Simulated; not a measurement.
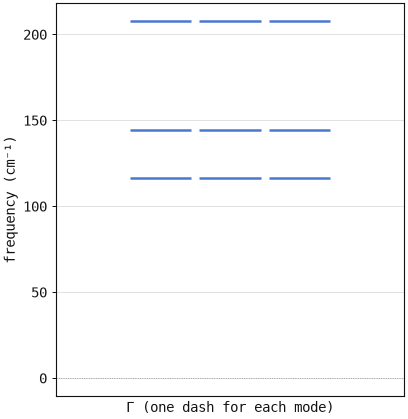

The plot gives the computed zone-centre optical phonon frequencies (the three acoustic modes are left out) for ZnPt₃, space group Pm-3m (No. 221).

The given structure:
```
CELL_PARAMETERS angstrom
3.85125 0.00000 0.00000
0.00000 3.85125 0.00000
0.00000 0.00000 3.85125
ATOMIC_POSITIONS crystal
Zn 0.00000 0.00000 0.00000
Pt 0.00000 0.50000 0.50000
Pt 0.50000 0.00000 0.50000
Pt 0.50000 0.50000 0.00000
```

Calculation: harmonic phonon frequencies at the zone centre with atoms at rest in the given cell, without the long-range term of polar modes, the three translations left out, imaginary frequencies are negative; plane waves with PAW datasets, Γ-centred k mesh. Level: PBEsol, no spin polarisation.

- wave cutoff: 420 eV
- k mesh: 12×12×12
- occupations: Fermi–Dirac
- smearing width: 0.15 eV
- volume relative to the relaxed cell: 0.98
- phonon method: linear response

This calculation gives: highest mode 207.7 cm⁻¹ and lowest optical mode 116.2 cm⁻¹.

Now the cell is expanded by 4.1 % in volume, to 14.86 Å³/atom. What happens?

The highest mode falls from 207.7 to 186.9 cm⁻¹ (−10 %) and the lowest optical mode falls from 116.2 to 104.6 cm⁻¹ (−10 %). The shift of the highest mode amounts to a Grüneisen parameter of 2.64.

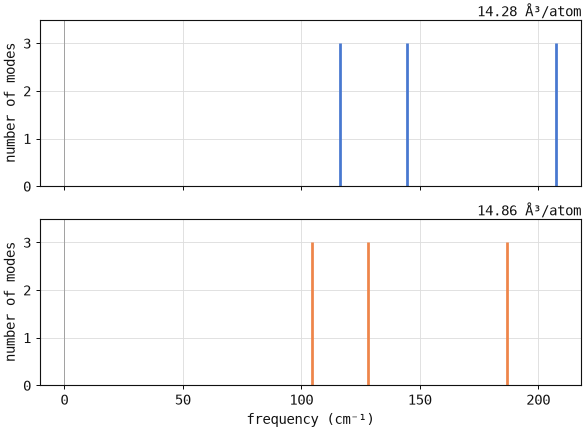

The two results together.

For both, limits of the calculation: metal sensitive to the k mesh.

Of two timed runs behind this (PBEsol phonon), the shorter took 9.9 min of wall time and the longer 11 min, on one thread of Arm Neoverse V1. Launch command: `dft run input.yaml --threads 1 --pin off --max-ram 3072MiB --backend cpu --events-out ev --progress --plain --runs-dir out`. The hosts were shared, and the program was a development build.
